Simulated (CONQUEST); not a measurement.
**Run report: ZnO, single-point calculation at one volume of an equation of state**

System: ZnO (P6₃mc, 8 atoms in the cell).
Method: Kohn-Sham DFT of a periodic cell, PBE, PseudoDojo NC PBE, no spin polarisation (CONQUEST 1.3).

The structure derives from an entry of the Crystallography Open Database. It belongs to a series of runs on one base structure; here: volume scaled by 1.0.

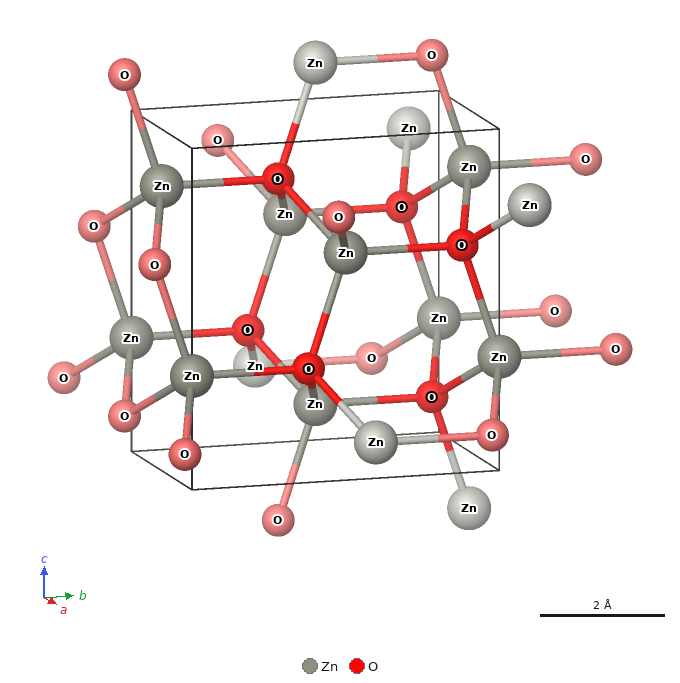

Figure 1. The input geometry (ball-and-stick view of the cell of the calculation, seen slightly off an axis; neighbours outside the cell are drawn fainter). Near neighbours in the crystal (not all of them lie inside the picture): Zn has 4 O at 1.97 to 1.98 Å; O has 4 Zn at 1.97 to 1.98 Å.

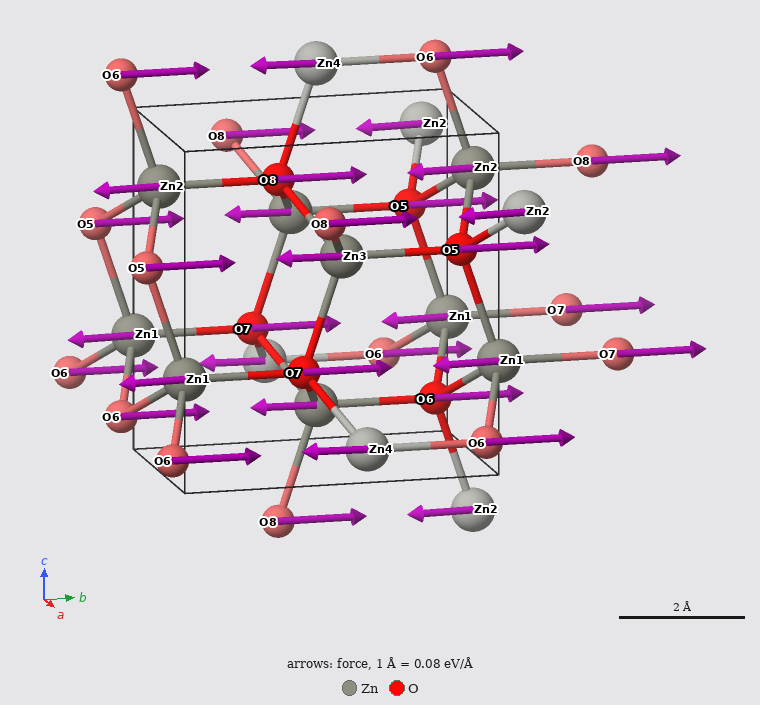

Figure 2. Forces on the atoms as pink arrows (ball-and-stick view of the cell of the calculation, seen slightly off an axis; neighbours outside the cell are drawn fainter; atoms are numbered from 1 in the order of the input). The largest act on all 4 O atoms (0.12 eV/Å); all 4 Zn atoms (0.09 eV/Å). The geometry is not a stationary point of this energy.

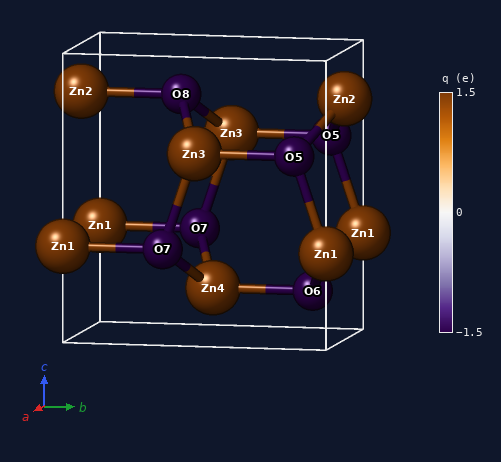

Figure 3. Mulliken charges, as the colour of each atom (ball-and-stick view of the cell of the calculation, seen slightly off an axis; atoms are numbered from 1 in the order of the input). By element: Zn +1.47 and O −1.47 e.

These pictures come from the run below.

## Input
```
IO.Title ZnO
IO.Coordinates coords.dat
IO.FractionalAtomicCoords T
IO.Iprint 2
IO.Iprint_init 1
General.NumberOfSpecies 2
General.PseudopotentialType hamann
AtomMove.TypeOfRun static
AtomMove.FullStress T
Grid.PointsAlongX 36
Grid.PointsAlongY 60
Grid.PointsAlongZ 60
DM.SolutionMethod diagon
Diag.MPMesh T
Diag.GammaCentred T
Diag.MPMeshX 8
Diag.MPMeshY 5
Diag.MPMeshZ 5
Diag.kT 0.00183747
minE.SCTolerance 1e-6
SC.MaxIters 100
IO.AtomChargeOutput T
%block ChemicalSpeciesLabel
1 65.390 Zn
2 16.000 O
%endblock
```

Run as:
```bash
Conquest
```

## What the program printed
```
Simulation cell dimensions:     6.1403 a0 x     9.8374 a0 x    10.6353 a0

      Atomic coordinates (a0)
         Atom         X         Y         Z  Species
            1    0.0000    0.0000    3.5451        1
            2    3.0702    0.0000    8.8628        1
            3    0.0000    4.9187    7.0902        1
            4    3.0702    4.9187    1.7726        1
            5    0.0000    8.6471    7.0902        2
            6    3.0702    8.6471    1.7726        2
            7    0.0000    3.7285    3.5451        2
            8    3.0702    3.7285    8.8628        2

         Monkhorst-Pack mesh:   8 x   5 x   5 gamma-centred
        This calculation includes non-local pseudopotentials,
         with a maximum core radius of      6.25288158

    Job title: ZnO
    Job to be run: static calculation

    Ground state search:
      Support functions represented with PAO basis
      1:1 PAO to SF mapping
      Non-spin-polarised electrons
      Solving for the K matrix using diagonalisation
      Using Fermi-Dirac smearing

    Integration grid size:     36 x   60 x   60

    Integration grid spacing:  0.171 a0 x 0.164 a0 x 0.177 a0

    Number of species:  2
    --------------------------------------------------------
    |   #  mass (au)  Charge (e)  SF Rad (a0)  NSF  Label  |
    --------------------------------------------------------
    |   1     65.390      20.000        6.558   16  Zn     |
    |   2     16.000       6.000        5.140    8  O      |
    --------------------------------------------------------
          SCF tolerance:                 0.00000100
          SCF iterations:               100

    The functional used will be GGA PBE96

           radial cut-off to be used is taken to be max PAO cut-off radius for this species:    6.252882

           greatest ang. mom. for making density from PAOs:  2

           radial cut-off to be used is taken to be max PAO cut-off radius for this species:    4.914330

           greatest ang. mom. for making density from PAOs:  1
    Minimum blocs/proc is     2025. Maximum blocs/proc is     2025
    set_atom_dens: In set_atomic_density, electrons :     104.000000000000
 matrix_size & matrix_size_padH =           96          96

    Screened ion int: energy:    -774.587802392249 Ha

    new_SC_potl: Starting.  Tolerance:  0.10000E-05

    PulayMixSC: Starting Pulay mixing, A_up =  0.500 A_dn =  0.500
    PulayMixSC: Spin non-polarised calculation.
          Harris-Foulkes Energy            :      -902.465512691818162 Ha
          (TS=0 as O(N) or entropic contribution is negligible)
          DFT Total Energy                 :      -901.799141744712642 Ha
          Total number of electrons        :       103.999999999999176
    PulayMixSC: Pulay iteration     1 residual:              0.37412E-02
          Harris-Foulkes Energy            :      -902.272740450305037 Ha
          GroundState Energy (E-(1/2)TS)   :      -902.272770025724981 Ha
          Free Energy (E-TS)               :      -902.272799601144925 Ha
          DFT Total Energy                 :      -902.137770973845250 Ha
          Total number of electrons        :       104.000014847597754
    PulayMixSC: Pulay iteration     2 residual:              0.24159E-02
          Harris-Foulkes Energy            :      -902.227320887149858 Ha
          GroundState Energy (E-(1/2)TS)   :      -902.227321302535074 Ha
          Free Energy (E-TS)               :      -902.227321717920177 Ha
          DFT Total Energy                 :      -902.225772526426908 Ha
          Total number of electrons        :       104.000020416154939
    PulayMixSC: Pulay iteration     3 residual:              0.68950E-03
          Harris-Foulkes Energy            :      -902.226431953021006 Ha
          GroundState Energy (E-(1/2)TS)   :      -902.226432168830684 Ha
          Free Energy (E-TS)               :      -902.226432384640361 Ha
          DFT Total Energy                 :      -902.226378078690004 Ha
          Total number of electrons        :       104.000030187602320
    PulayMixSC: Pulay iteration     4 residual:              0.37120E-04
          Harris-Foulkes Energy            :      -902.226406208526896 Ha
          GroundState Energy (E-(1/2)TS)   :      -902.226406416693749 Ha
          Free Energy (E-TS)               :      -902.226406624860715 Ha
          DFT Total Energy                 :      -902.226404901788214 Ha
          Total number of electrons        :       104.000031331198869
    PulayMixSC: Pulay iteration     5 residual:              0.68780E-05
          Harris-Foulkes Energy            :      -902.226405938662538 Ha
          GroundState Energy (E-(1/2)TS)   :      -902.226406149914510 Ha
          Free Energy (E-TS)               :      -902.226406361166482 Ha
          DFT Total Energy                 :      -902.226405922518438 Ha
          Total number of electrons        :       104.000031683800543
    PulayMixSC: Pulay iteration     6 residual:              0.11167E-05
          Harris-Foulkes Energy            :      -902.226405918029968 Ha
          GroundState Energy (E-(1/2)TS)   :      -902.226406128796498 Ha
          Free Energy (E-TS)               :      -902.226406339563027 Ha
          DFT Total Energy                 :      -902.226405917921170 Ha
          Total number of electrons        :       104.000032239591903
    PulayMixSC: Pulay iteration     7 residual:              0.12541E-06
    PulayMixSC: Reached SCF tolerance of  0.12541E-06 after      7 iterations
      | Number of electrons      =       104.000032
      |* band energy as 2Tr[K.H] =      -141.682700481742870 Ha
      |  screened ion-ion energy =      -774.587802392249159 Ha
      |  Ha correction           =         0.542943487323275 Ha
      |  XC correction           =        13.501170988749937 Ha
      | GS Energy as E-(1/2)TS   =      -902.226406128796498 Ha
      | Free Energy as E-TS      =      -902.226406339563027 Ha
      |* Harris-Foulkes energy   =      -902.226405918029968 Ha
      |* DFT total energy        =      -902.226405917921170 Ha
      |  estimated accuracy      =        -0.000000000108798 Ha

    force: Forces on atoms (Ha/a0)
    force:  Atom   X              Y              Z
    force:     1   0.0000000000  -0.0017091822  -0.0000280655
    force:     2   0.0000000000  -0.0017091822  -0.0000280655
    force:     3   0.0000000000  -0.0017091822   0.0000280655
    force:     4   0.0000000000  -0.0017091822   0.0000280655
    force:     5   0.0000000000   0.0022974051  -0.0000003527
    force:     6   0.0000000000   0.0022974051  -0.0000003527
    force:     7  -0.0000000000   0.0022974051   0.0000003527
    force:     8   0.0000000000   0.0022974051   0.0000003527

    force: Maximum force :        0.00229741(Ha/a0) on atom         7 in y direction
    force: Force Residual:        0.00202487 Ha/a0
    force: Total stress:         -0.76515162     0.00000000     0.00000000 GPa
                             0.00000000    -2.40147985     0.00000000
                             0.00000000     0.00000000    -1.00866860
    force: Average pressure:      1.39176669 GPa

    force: Finished force
    get_E_and_F: Change in energy during last step of electronic optimisation:  0.20633E-07

    BIBLIOGRAPHY: Please consider citing the following references in the conquest.bib file

    CONQUEST:         Bowler2002pt, Miyazaki2004, Nakata2020
    Basis:            Bowler2019
    DM:               Bowler:2006xr
    Pseudopotentials: Hamann2013, Bowler2019
    XC functional:    Perdew1996
```

## File coords.dat
```
    6.1403022146     0.0000000000     0.0000000000
    0.0000000000     9.8373642945     0.0000000000
    0.0000000000     0.0000000000    10.6353154086
8
  0.0000000000   0.0000000000   0.3333333330 1 T T T
  0.5000000000   0.0000000000   0.8333333330 1 T T T
  0.0000000000   0.5000000000   0.6666666670 1 T T T
  0.5000000000   0.5000000000   0.1666666670 1 T T T
  0.0000000000   0.8790100000   0.6666666670 2 T T T
  0.5000000000   0.8790100000   0.1666666670 2 T T T
  0.0000000000   0.3790100000   0.3333333330 2 T T T
  0.5000000000   0.3790100000   0.8333333330 2 T T T
```

## Results in brief

```json
{"quantity": "outcome", "value": "converged"}
{"quantity": "space group (tolerance 0.01 Å)", "value": "P6₃mc (186)"}
{"quantity": "electrons treated", "value": "104"}
{"quantity": "free energy", "value": "−24550.8312 eV"}
{"quantity": "Fermi energy", "value": "−5.119 eV"}
{"quantity": "gap on the k-point mesh", "value": "0.74 eV"}
{"quantity": "pressure", "value": "1.39 GPa"}
{"quantity": "largest force (length of the vector)", "value": "0.118 eV/Å"}
{"quantity": "hardware", "value": "1 thread of Intel Xeon (Sapphire Rapids), 16 GiB of memory available, shared host"}
{"quantity": "wall time", "value": "74 s"}
{"quantity": "peak memory", "value": "0.77 GiB"}
```

Points of doubt noted for this run: small atomic basis.
